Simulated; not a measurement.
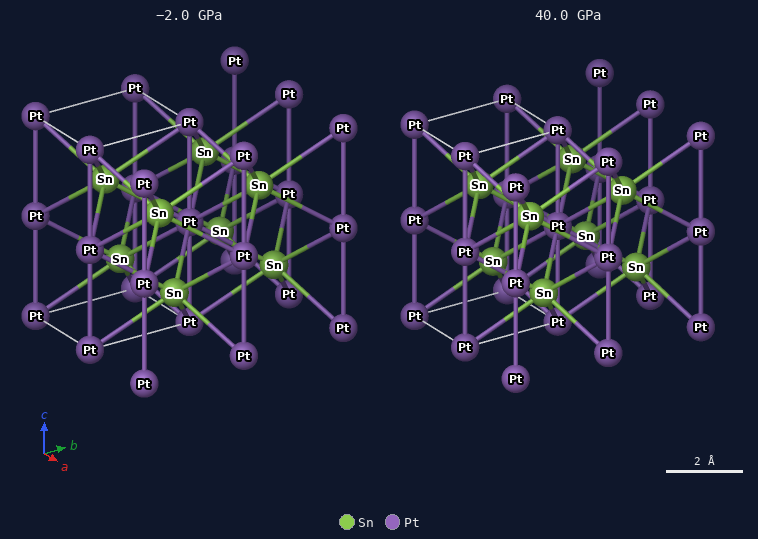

Solid SnPt (set up in P6_3/mmc), relaxed (cell and atoms) at several target pressures. The picture shows the first and the last member. The picture is a ball-and-stick view of the cell of the calculation, repeated 2 × 2 × 1 with one cell outlined, seen slightly off an axis.

Computed with an electronic-structure code: DFT PBEsol, scalar-relativistic, plane waves, PAW. Set-up: plane-wave cutoff 420 eV; k-point mesh 12 × 12 × 8; occupations gaussian; smearing width 0.1 eV; no spin polarisation; cell and atoms relaxed; force threshold 0.008 eV/Å.

| pressure (GPa) | volume (Å³/atom) | a (Å) | c (Å) |
| --- | --- | --- | --- |
| −2.0 | 20.318 | 4.147 | 5.458 |
| 0.0 | 20.029 | 4.124 | 5.439 |
| 2.0 | 19.769 | 4.103 | 5.423 |
| 5.0 | 19.405 | 4.074 | 5.400 |
| 10.0 | 18.886 | 4.032 | 5.366 |
| 20.0 | ? | ? | ? |
| 40.0 | 16.820 | 3.857 | 5.223 |

Question: Fill in the missing row.

Answer: Murnaghan's form V = V₀(1 + B′P/B₀)^(−1/B′), with V₀ = 20.029 Å³ from the row at zero pressure, fits the other rows with B₀ = 147 GPa and B′ = 4.76 (largest miss 0.005 Å³). At 20.0 GPa it gives 20.029 × (1 + 4.76 × 20.0/147)^(−1/4.76) = 18.034 Å³ per atom. The calculation gives 18.044 Å³/atom (a = 3.962 Å, c = 5.309 Å). The estimate is 0.010 Å³/atom too low. From the first member to the last: Pt–Sn 2.756 → 2.581 Å, Pt–Pt 2.729 → 2.612 Å.

The whole series:

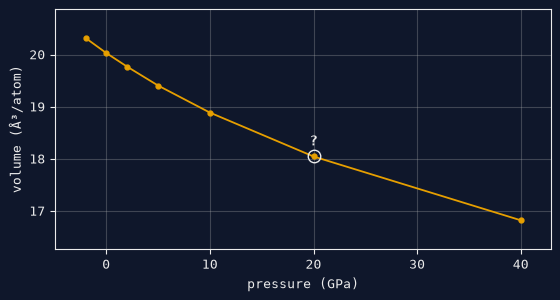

Each member starts from this one structure; whether another phase lies lower wasn't checked.

Time and hardware: 7 of the runs behind this (inputs of 4 atoms) needed 83 s to 2.1 min of wall time each (median 1.7 min), on one thread of Arm Neoverse N1 or Arm Neoverse V2. For example: PBEsol cell relaxation, 83 s. Launch command: `dft run input.yaml --threads 1 --pin off --max-ram 2560MiB --backend cpu --events-out ev --progress --plain --runs-dir out`. The hosts were shared, so the times are rough. The program was a development build.
